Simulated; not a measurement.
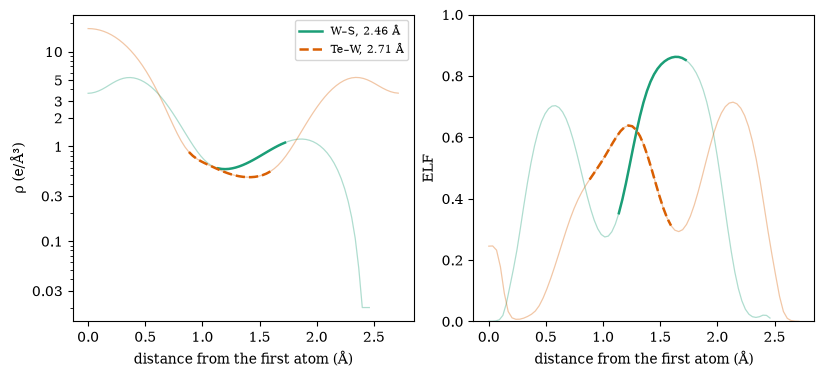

The picture shows: TeWS. Valence pseudo-density and electron localisation function along straight lines between neighbouring atoms. Thin, pale parts lie inside the atomic spheres.

Space group P3m1; a structure taken from a database or generated by program, which may or may not match a known phase.

These are results of DFT PBE, scalar-relativistic, plane waves, PAW, not measurements.

In a PAW calculation such maps are meaningful between the atoms, not at the nuclei.

**What can be read from the curves?**

W–S (2.46 Å): ρ at the midpoint is about 0.58 e/Å³; the ELF peaks at about 0.85 in the valence shell of S, 0.8 Å from its nucleus, and is about 0.50 at the midpoint.
Te–W (2.71 Å): the density is about 0.48 e/Å³ at the midpoint; the ELF is about 0.55 at the midpoint.

Cost: the PBE cell relaxation behind this (6 atoms in its input) took 4.6 min of wall time on one thread of Arm Neoverse V2, with a peak memory of 0.62 GiB. The host was shared, and the program was a development build.
